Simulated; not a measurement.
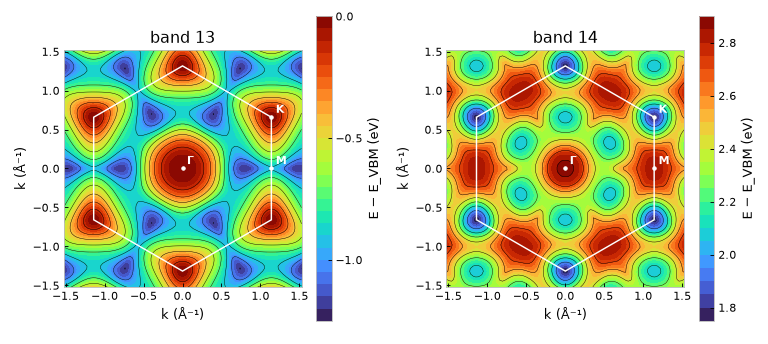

Two bands of a single layer of WS2 (space group of the slab cell P-6m2) over the plane of the sheet: the highest mostly filled and the lowest mostly empty one.

Theory: DFT PBE, scalar-relativistic, plane waves, PAW; levels and slopes on a dense k mesh at the converged density. No spin polarisation. Mesh 72×72×1, interpolated with the band slopes. The geometry was not relaxed. The cell comes from a database of computed structures, not from a measurement.

Give both levels and their distance at the named points.

```tsv
point	lower band (eV)	upper band (eV)	distance (eV)
Γ	0.00	2.89	2.89
K	−0.01	1.78	1.79
M	−0.92	2.84	3.75
```

Where are the band edges of the whole zone?

The valence band has one maximum at Γ, mass 2.61 mₑ in all directions; the conduction band has two equivalent minima at K, mass 0.29 mₑ in all directions. The gap is indirect, 1.78 eV at this level of theory (semilocal functionals give gaps that are too small, and can reorder valleys that lie close). It is nearly direct: the smallest vertical gap, at K, is only 1.79 eV, so the kind of gap isn't settled at this level. Another valley lies within 0.05 eV of an edge.

Spin-orbit coupling, left out here, can change the gap, its kind, the place of the band edges and the masses, since the compound holds W.

Timing: the run behind this (3 atoms in its input) took 2.1 min (wall time) on one thread of Arm Neoverse V1, with a peak memory of 0.85 GiB. Command: `dft run input.yaml --threads 1 --pin off --max-ram 3072MiB --backend cpu --events-out ev --progress --plain --runs-dir out`. The host was shared with other jobs. The program was a development build.
